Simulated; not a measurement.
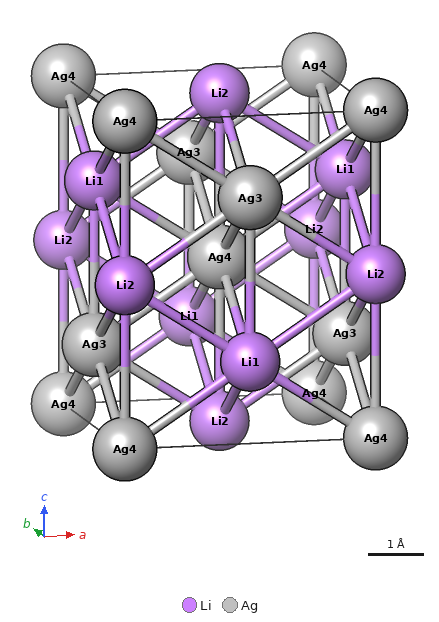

Figure 1. The structure (ball-and-stick view of the cell 2 times as large as that of the calculation, set on its symmetry axes, seen slightly off an axis; atoms are numbered from 1 in the order of the input).

LiAg: band-structure calculation

The run: band-structure calculation of LiAg (4 atoms in the cell). Method and program: DFT HSE06, scalar-relativistic, plane waves, PAW, no spin polarisation (unnamed code).

The structure derives from a Materials Project entry. Figures and captions count atoms from 1; the log counts them from 0 in places.

**Log**
```
Warning: output.stress: scf.convergence.dr2_threshold = 1e-7 eV (the SCF's general default) is looser than the 4e-10 eV advised for a printed stress (1e-10 eV for each atom of the cell: 4). What an SCF threshold leaves in a stress goes as its square root, and in the free energy as the threshold itself, and one threshold admits the most on a small cell: of the crystals measured, under no hybrid functional and no lock of the moments, on runs that ended without the residual-converged pass, on stresses that held no estimate of that error, the worst erred by over 100 MPa in a component at 1e-7 eV an atom and by under 5 at 1e-10. Set scf.convergence.dr2_threshold to 4e-10 eV or tighter. The threshold is an SCF's pass mark: one that does not reach it within its budget of iterations ends unconverged, or closes short of it on a stop that the run arms, and scf.convergence.dr2_threshold's page says what that costs each kind of run
Warning: output.stress: scf.exx.energy_threshold = 1e-6 eV is looser than the 4e-8 eV advised for a stress under a hybrid functional (1e-8 eV for each atom of the cell: 4). Every SCF of the exchange loop can meet its threshold on dr2 while the loop round them stops early: no threshold on dr2 bounds what that leaves in the stress. Set scf.exx.energy_threshold to 4e-8 eV or tighter. The threshold is the loop's pass mark: a loop that does not reach it within its budget of cycles ends unconverged, and scf.exx.energy_threshold's page has the law
Engine: dft, aarch64-unknown-linux-gnu
Pseudopotentials: kind: paw
Pseudopotential: Li, paw, valence charge 3, recommended cutoff 420 eV (normal), Li.paw
Pseudopotential: Ag, paw, valence charge 19, recommended cutoff 420 eV (normal), Ag.paw
Functional definition: HSE06
  parameter a = 0.25
  parameter omega = 0.11/bohr
  exchange = pbe_x - a*pbe_x_sr(omega) + a*exact_x_sr(omega)
  correlation = pbe_c
Crystal: 4 atoms, lattice volume = 67.697 Å³
Basis set: ecut = 420 eV, 1363 PW (Γ), exchange–correlation on 64×64×64 points (8 copies of the dense FFT grid, shifted against one another)
Bands: 27, of which v1, the nominal top of the filled ones, is band 22 counted from 1 (21 counted from 0)
Symmetry: 16 space group operations
Space group: I41/amd (ITA 141), of the structure as read, at distance tolerance 4.1e-5 Å
k-points: 59 of 512
Non-local potential: Li, projectors of the file, l = 0: 3, l = 1: 2, l = 2: 1
Non-local potential: Ag, projectors of the file, l = 0: 3, l = 1: 2, l = 2: 2, l = 3: 1
PAW form: soft (Blöchl's): semilocal exchange-correlation on the pseudo side does not see the compensation charge
PAW frozen core: Ag, regenerated for the run's functional, and the local potential with it (the file was generated under x = pbe(κ = 0.804, μ = 0.2195149727645171), c = pbe(β = 0.06672455060314922))
PAW one-centre angular grid: Li, 110 points (default); XC on 96 Gauss nodes
PAW one-centre angular grid: Ag, 590 points (default); XC on 96 Gauss nodes
Initial density: superposition of atomic densities (neutral atoms: chi_scale 0, normalization atom), corrected by the library's trained network
Initial wavefunctions: pseudopotential atomic-orbital guess
Functional: x = pbe(κ = 0.804, μ = 0.2195149727645171), c = pbe(β = 0.06672455060314922), warm-up for x = pbe(κ = 0.804, μ = 0.2195149727645171) + 0.25 (exact − pbe) at short range (hse, ω = 0.20786987370883472 Å⁻¹), c = pbe(β = 0.06672455060314922); HSE06 as pw.x's `hse` composes it (authors' and Libxc's form: `xc: wpbeh`)
SCF iter   1: F=—  HF=-15591.293958 eV  |F-HF|=—  |Δ(HF+E_count)|=         —  Δρ=2.62e-3  dr2=5.43e-3  ethr=1.77e-3  ⟨swp⟩=7.6  Hψ=6538  notcnv=0
preconditioner: auto → Kerker (q_TF=auto, 2.539 Å⁻¹)  [metal: Δε(μ)=0.056 eV  Ē_g=8.353 eV  σ=0.100 eV  W_gap=0.29  n_scr=14 (ndim 8)  ℏωp=22.1 eV  f_vac=0.000  D(μ)=1.55/eV (n_scr^D=12)]
SCF iter   2: F=—  HF=-15591.292962 eV  |F-HF|=—  |Δ(HF+E_count)|=   9.96e-4  Δρ=6.83e-4  dr2=6.42e-4  ethr=1.24e-5  ⟨swp⟩=3.1  Hψ=3591  notcnv=0  defer=3
SCF iter   3: F=—  HF=-15591.292865 eV  |F-HF|=—  |Δ(HF+E_count)|=   9.71e-5  Δρ=4.04e-4  dr2=2.47e-4  ethr=1.46e-6  ⟨swp⟩=2.5  Hψ=2952  notcnv=0  defer=3
iter 4 solved again at ethr=2.19e-8 eV; its pass at ethr=5.62e-7 eV (dr2=9.65e-6 eV) is discarded
SCF iter   4: F=—  HF=-15591.292793 eV  |F-HF|=—  |Δ(HF+E_count)|=   7.22e-5  Δρ=1.09e-4  dr2=9.95e-6  ethr=2.19e-8  ⟨swp⟩=3.0  Hψ=6279  notcnv=0
SCF iter   5: F=—  HF=-15591.292792 eV  |F-HF|=—  |Δ(HF+E_count)|=   1.19e-6  Δρ=2.46e-5  dr2=2.93e-7  ethr=2.19e-8  ⟨swp⟩=3.0  Hψ=3063  notcnv=0
SCF iter   6: F=—  HF=-15591.292792 eV  |F-HF|=—  |Δ(HF+E_count)|=   1.06e-7  Δρ=5.25e-6  dr2=1.51e-8  ethr=6.65e-10  ⟨swp⟩=4.0  Hψ=3846  notcnv=0
SCF iter   7: F=—  HF=-15591.292792 eV  |F-HF|=—  |Δ(HF+E_count)|=   5.43e-9  Δρ=1.74e-6  dr2=2.01e-9  ethr=3.42e-11  ⟨swp⟩=3.0  Hψ=3148  notcnv=0
SCF iter   8: F=-15591.292792 eV  HF=-15591.292792 eV  |F-HF|=4.00e-11  |Δ(HF+E_count)|=  6.20e-10  Δρ=3.17e-7  dr2=4.84e-11  ethr=4.58e-12  ⟨swp⟩=3.0  Hψ=3066  notcnv=0
SCF 1 converged in 8 iterations: F = -15591.292792 eV  dr2 = 4.84e-11
  greatest PAW one-centre occupation: 1.000 electrons in one spin orbital (limit 2), on the Ag atom at site 3 (counted from 0), in its partial waves of l = 0
Initial density: handed on by an earlier stage of this run
Initial wavefunctions: those handed on with the density
Functional: x = pbe(κ = 0.804, μ = 0.2195149727645171) + 0.25 (exact − pbe) at short range (hse, ω = 0.20786987370883472 Å⁻¹), c = pbe(β = 0.06672455060314922); HSE06 as pw.x's `hse` composes it (authors' and Libxc's form: `xc: wpbeh`)
Exchange kernel: α = 0.2500, screened, ω = 0.2079 Å⁻¹, Wigner–Seitz truncation, v(0) = 1046.9322 eV·Å³, q-mesh 8×8×8, nearest image of the exchange supercell L = 36.12 Å, pair-density grid 20×20×20, without the augmentation charges, whose exchange is taken in its separable form by FFT convolution over the k-point mesh (sized by the pseudopotential files, 25×25×25 at the most), smooth part of the exact exchange by density-matrix convolution
Frozen-core exchange: fock
iter 1 solved again at ethr=2.80e-4 eV; its pass at ethr=1.00e-1 eV (dr2=1.23e-1 eV) is discarded
SCF iter   1: F=—  HF=-15597.802860 eV  |F-HF|=—  |Δ(HF+E_count)|=         —  Δρ=1.19e-2  dr2=1.31e-1  ethr=2.80e-4  ⟨swp⟩=3.0  Hψ=6510  notcnv=0
preconditioner: auto → Kerker (q_TF=auto, 2.539 Å⁻¹)  [metal: Δε(μ)=0.079 eV  Ē_g=10.178 eV  σ=0.100 eV  W_gap=0.42  n_scr=14 (ndim 8)  ℏωp=22.1 eV  f_vac=0.000  D(μ)=1.21/eV (n_scr^D=8)]
SCF iter   2: F=—  HF=-15597.771567 eV  |F-HF|=—  |Δ(HF+E_count)|=   3.13e-2  Δρ=4.22e-3  dr2=1.88e-2  ethr=2.71e-4  ⟨swp⟩=3.0  Hψ=3305  notcnv=0
SCF iter   3: F=—  HF=-15597.766245 eV  |F-HF|=—  |Δ(HF+E_count)|=   5.32e-3  Δρ=1.44e-3  dr2=2.94e-3  ethr=3.91e-5  ⟨swp⟩=3.0  Hψ=3470  notcnv=0
SCF iter   4: F=—  HF=-15597.774329 eV  |F-HF|=—  |Δ(HF+E_count)|=   8.08e-3  Δρ=1.08e-3  dr2=1.37e-3  ethr=4.05e-6  ⟨swp⟩=3.1  Hψ=3745  notcnv=0
SCF iter   5: F=—  HF=-15597.773904 eV  |F-HF|=—  |Δ(HF+E_count)|=   4.25e-4  Δρ=1.65e-4  dr2=4.78e-5  ethr=2.96e-6  ⟨swp⟩=3.0  Hψ=3596  notcnv=0
SCF iter   6: F=-15597.774011 eV  HF=-15597.774014 eV  |F-HF|=2.58e-6  |Δ(HF+E_count)|=   1.10e-4  Δρ=8.63e-5  dr2=4.17e-6  ethr=7.79e-8  ⟨swp⟩=4.0  Hψ=4282  notcnv=0
SCF 2 stopped early in 6 iterations: F = -15597.774011 eV  dr2 = 4.17e-6
  greatest PAW one-centre occupation: 1.001 electrons in one spin orbital (limit 2), on the Ag atom at site 3 (counted from 0), in its partial waves of l = 0
hybrid outer 1: dexx = +9.632e-3 eV, tail = 3.62e-5 eV
Exchange kernel: α = 0.2500, screened, ω = 0.2079 Å⁻¹, Wigner–Seitz truncation, v(0) = 1046.9322 eV·Å³, q-mesh 8×8×8, nearest image of the exchange supercell L = 36.12 Å, pair-density grid 20×20×20, without the augmentation charges, whose exchange is taken in its separable form by FFT convolution over the k-point mesh (sized by the pseudopotential files, 25×25×25 at the most), smooth part of the exact exchange by density-matrix convolution
Frozen-core exchange: fock
SCF iter   1: F=—  HF=-15597.774193 eV  |F-HF|=—  |Δ(HF+E_count)|=         —  Δρ=5.68e-5  dr2=1.35e-6  ethr=4.11e-7  ⟨swp⟩=5.0  Hψ=4055  notcnv=0
preconditioner: auto → Kerker (q_TF=auto, 2.539 Å⁻¹)  [metal: Δε(μ)=0.056 eV  Ē_g=9.960 eV  σ=0.100 eV  W_gap=0.31  n_scr=14 (ndim 8)  ℏωp=22.1 eV  f_vac=0.000  D(μ)=1.29/eV (n_scr^D=8)]
SCF iter   2: F=—  HF=-15597.774193 eV  |F-HF|=—  |Δ(HF+E_count)|=   9.26e-9  Δρ=2.73e-5  dr2=2.80e-7  ethr=2.20e-9  ⟨swp⟩=3.1  Hψ=3393  notcnv=0
SCF iter   3: F=—  HF=-15597.774193 eV  |F-HF|=—  |Δ(HF+E_count)|=   1.58e-7  Δρ=1.53e-5  dr2=1.65e-7  ethr=5.83e-10  ⟨swp⟩=3.5  Hψ=3756  notcnv=0  defer=8
SCF iter   4: F=-15597.774193 eV  HF=-15597.774193 eV  |F-HF|=5.09e-10  |Δ(HF+E_count)|=   4.26e-8  Δρ=2.17e-6  dr2=1.49e-9  ethr=3.62e-10  ⟨swp⟩=3.1  Hψ=3621  notcnv=0  defer=1
SCF 3 converged in 4 iterations: F = -15597.774193 eV  dr2 = 1.49e-9
  Residual-converged pass: ⟨swp⟩=2.8  Hψ=3054  notcnv=0  max |occ|·‖R‖ = 2.4e-6 eV (tolerance 2.4e-6 eV)  dr2=1.48e-9  dr2_onsite=7.37e-11  max |Δocc| = 4.0e-11
```

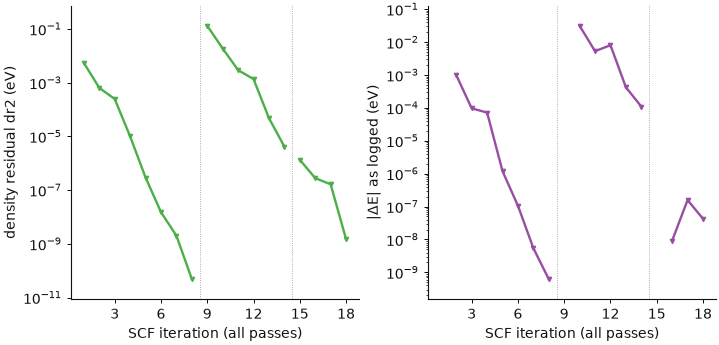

Figure 2. Convergence of the self-consistent field: density residual dr2 and size of the energy change against the SCF iteration. The run starts with a semilocal functional; after that each stretch between dotted lines is one SCF of the hybrid functional between two exact rebuilds of the exchange operator by the outer loop. Early passes are stopped at a loose threshold. The passes take 8, 6 and 4 iterations.

```
hybrid outer 2: dexx = +4.161e-7 eV, tail = 2.69e-8 eV, Δε = 2.22e-3 eV (about 6.68e-5 eV left of the loop's levels)
NSCF: frozen V_eff on 40 k-points
hybrid SCF converged: 2 outer / 10 inner (+8 warm-up), last move |dexx| = 4.16e-7 eV, tail = 2.69e-8 eV
Stability not checked: this state was not tested for a lower state beside it, because the functional holds exact exchange (a hybrid, or Hartree-Fock), whose exchange loop this test does not read (fock_operator; see scf.lower_state_search)
Free energy (F): -15597.774193 eV
Frozen-core exchange: fock
Harris-Foulkes:  -15597.774193 eV  (|F-HF|=5.09e-10)
Internal energy: -15597.767748 eV  (E = F + TS)
E sigma→0 (E₀):  -15597.770970 eV
Entropy (-TS):   -0.006445 eV (-1.611 meV/atom)
Fermi energy:    9.475738 eV
--- Per-component energies (eV) ---
  E_band       = -1009.223256
  E_kinetic    = 1101.497721
  E_local      = -6521.965504  (includes V_loc(G=0)·N_el)
  E_nonlocal   = 94.293291
  E_hartree    = 2894.374609
  E_xc         = -312.873341
  E_vxc        = -394.343331  (∫ρ·V_xc dr)
  E_exx        = -181.711256  (= α·E_x^exact, valence–valence)
  E_paw        = -7750.628203  (= ΣΔE_a)
  E_vpaw       = -714.034599  (= ΣTr[D̂ρ^β])
  E_aug_tail   = 0.000611  (compensation charges beyond the density's cutoff)
  E_ewald      = -4919.597986
  E_core_change = -1.157692  (= ΣΔE_core)
  E_smearing   = -0.006445  (= −TS)
  E_closure    = 0.000002  (closes the sum)
  Σ components = -15597.774193   (vs F -15597.774193, Δ=0.00e0)
--- Forces (eV/Å), atoms counted from 1 ---
  atom   1  Li     0.00000000     0.00000000     0.00000000
  atom   2  Li    -0.00000000     0.00000000     0.00000000
  atom   3  Ag    -0.00000000     0.00000000     0.00000000
  atom   4  Ag     0.00000000     0.00000000     0.00000000
  max |Σ_I F_I| component: 1.30e-17 eV/Å
--- Stress (GPa, compression-positive) ---
        0.102925       0.000000      -0.000000
        0.000000       0.102925      -0.000000
        0.000000      -0.000000       0.199310
  P = ⅓ Tr σ = 0.1351 GPa (1.351 kbar)
--- Band table (eV; the first three rows and the last of 59) ---
  k-point 0: bands = ["-87.6568", "-87.6372", "-49.8253", "-49.8243", "-49.8243", "-49.7597", "-49.7409", "-49.7409", "-40.4678", "-40.4364", "2.5748", "2.9483", "2.9946", "3.0944", "3.0953", "3.0953", "3.9961", "3.9961", "4.2036", "4.5810", "4.7128", "14.5632", "14.8394", "14.8925", "14.8925", "15.3285", "15.3285"]
  k-point 1: bands = ["-87.6560", "-87.6379", "-49.8268", "-49.8263", "-49.8211", "-49.7569", "-49.7440", "-49.7400", "-40.4665", "-40.4375", "2.7840", "2.8179", "2.9884", "3.0947", "3.0970", "3.3281", "3.8449", "4.0785", "4.2530", "4.5577", "4.7404", "13.0540", "13.0943", "14.3178", "14.8624", "15.1941", "15.8573"]
  k-point 2: bands = ["-87.6539", "-87.6400", "-49.8305", "-49.8303", "-49.8121", "-49.7528", "-49.7506", "-49.7382", "-40.4628", "-40.4407", "2.7001", "2.9735", "3.0746", "3.2662", "3.3018", "3.5724", "3.5913", "4.3070", "4.4061", "4.4142", "4.8833", "11.4668", "11.4789", "11.6153", "14.7311", "14.9560", "16.8608"]
  k-point 58: bands = ["-87.6469", "-87.6469", "-49.8344", "-49.8344", "-49.7922", "-49.7922", "-49.7301", "-49.7301", "-40.4513", "-40.4513", "2.9562", "2.9562", "3.1420", "3.1420", "3.8547", "3.8547", "3.8717", "3.8717", "4.5686", "4.5686", "7.6350", "7.6350", "9.2361", "9.2361", "13.8551", "13.8551", "21.0241"]
--- Löwdin populations: 4 sites ---
  site symbol       q [e]
     0     Li      2.7598
     1     Li      2.7598
     2     Ag     19.0519
     3     Ag     19.0519
  spilling = 0.008558 (of n_electrons = 44.000000)
```

**File populations.tsv**
```
# site	symbol	l	j	q
# orbitals = lowdin
# n_electrons = 44.000000
# spilling = 0.008558
0	Li	0_1S	-	1.973569
0	Li	0_2S	-	0.786220
1	Li	0_1S	-	1.973569
1	Li	0_2S	-	0.786220
2	Ag	0_4S	-	1.989297
2	Ag	0_5S	-	1.144188
2	Ag	1_4P	-	5.997317
2	Ag	2_4D	-	9.921136
3	Ag	0_4S	-	1.989297
3	Ag	0_5S	-	1.144188
3	Ag	1_4P	-	5.997317
3	Ag	2_4D	-	9.921136
```

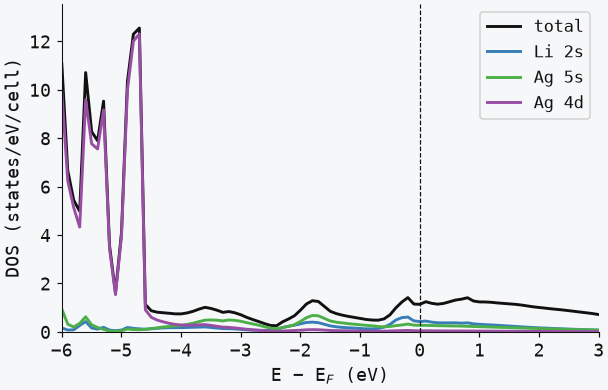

Figure 3. Density of states (projected on Löwdin-orthogonalised atomic shells), with energies from the Fermi level. There are states at the Fermi level: a metal at this level of theory.

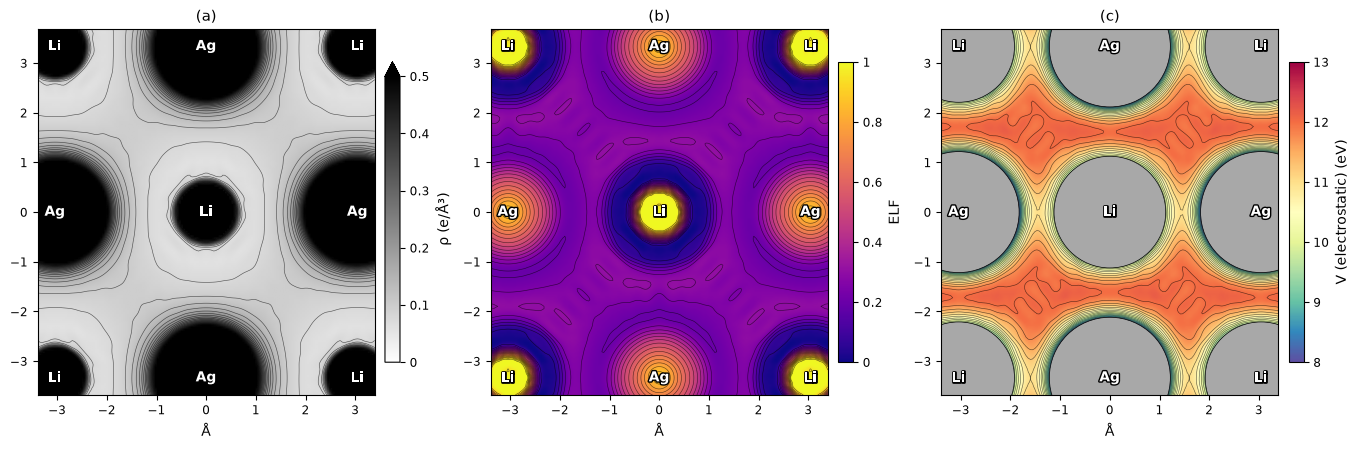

Figure 4. (a) valence electron density; (b) ELF; (c) electrostatic potential (local pseudopotential plus Hartree) felt by an electron on the (110) plane of the conventional cell. Grey discs, where drawn, cover atomic cores. Atoms in the plane: Li and Ag. Li–Ag (3.04 Å): ρ at the midpoint is about 0.12 e/Å³; the ELF is about 0.25 at the midpoint (no localised pair between them). Away from the nuclei the density in this plane falls to 0.06 e/Å³ at its lowest. The strong features right at Li and Ag lie inside the PAW spheres (semicore, d or f shells) and say nothing about bonding. Outside the cores the potential energy rises away from the atoms and is highest about 1.8 Å from the nearest atoms; outside the discs it spans about 4 eV, and its zero is arbitrary. In a PAW calculation such maps are meaningful between the atoms, not at the nuclei.

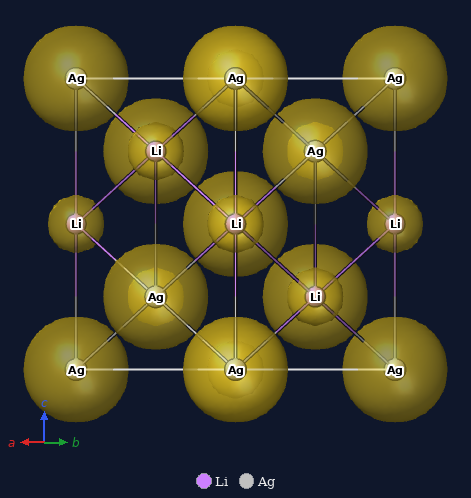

Figure 5. Isosurface of the valence electron density at 0.4 e/Å³ (yellow), seen along [110]. Sticks mark near contacts. The outline is the cell set on symmetry axes. At this value the density breaks into separate islands; it holds about 85 % of the electrons treated as valence (semicore included). It is pinched off along the Li–Li (2.81 Å), Li–Ag (2.81 Å), Ag–Ag (2.81 Å) and Li–Ag (3.04 Å) contacts. On the grid the lowest density along these lines, outside the cores, is 0.05 e/Å³ (Li–Li, 2.81 Å), 0.08 e/Å³ (Li–Ag, 2.81 Å), 0.24 e/Å³ (Ag–Ag, 2.81 Å) and 0.07 e/Å³ (Li–Ag, 3.04 Å).

This output came from the following input.

**Input**
```yaml
crystal:
  lattice:
    - [-2.3579300612, 2.3579300612, 3.0440226678]
    - [2.3579300612, -2.3579300612, 3.0440226678]
    - [2.3579300612, 2.3579300612, -3.0440226678]
  atoms:
    - { symbol: Li, position: [0.25, 0.75, 0.5] }
    - { symbol: Li, position: [0.5, 0.5, 0.0] }
    - { symbol: Ag, position: [0.75, 0.25, 0.5] }
    - { symbol: Ag, position: [0.0, 0.0, 0.0] }
basis:
  ecutwfc: 420
kpoints:
  mp_grid: { grid: [8, 8, 8] }
  band_path:
    path:
      - [[0.0, 0.0, 0.0], [0.0, 0.0, 0.5], [0.25, 0.25, 0.25], [0.0, 0.5, 0.0], [0.0, 0.0, 0.0], [0.5, 0.5, -0.5], [0.40000512, 0.59999488, -0.40000512]]
      - [[-0.40000512, 0.40000512, 0.40000512], [0.0, 0.0, 0.0]]
      - [[0.0, 0.0, 0.5], [-0.30001024, 0.30001024, 0.5]]
      - [[0.5, 0.5, -0.30001024], [0.5, 0.5, -0.5]]
    npoints: 4
hamiltonian:
  xc: hse06
scf:
  occupations: { method: gaussian, width: 0.1 }
output:
  forces: true
  stress: true
  eigenvalues: true
  populations: true
  dos: { projected: true, de: 0.02 }
  bader: false
  write_density: true
  write_potential: true
  elf: true
  volumetric_format: npy
```

Command:
```bash
dft run input.yaml --threads 2 --pin off --max-ram 5120MiB --backend cpu --events-out ev --progress --plain --runs-dir out
```

**Results in brief**

| quantity | value |
| --- | --- |
| outcome | converged |
| space group (tolerance 0.01 Å) | I4₁/amd (141) |
| electrons treated | 44 |
| free energy | −15597.7742 eV |
| Fermi energy | 9.476 eV |
| gap on the k-point mesh | none (metallic) |
| pressure | 0.14 GPa |
| largest force (length of the vector) | under 0.001 eV/Å |
| hardware | 2 threads of Arm Neoverse V1, 24 GiB of memory available, shared host |
| wall time | 18 min (CPU time 36 min) |
| peak memory | 4.3 GiB |

Warnings of the run: the exchange loop's threshold is looser than advised for the stress; the SCF threshold is looser than advised for the printed stress.
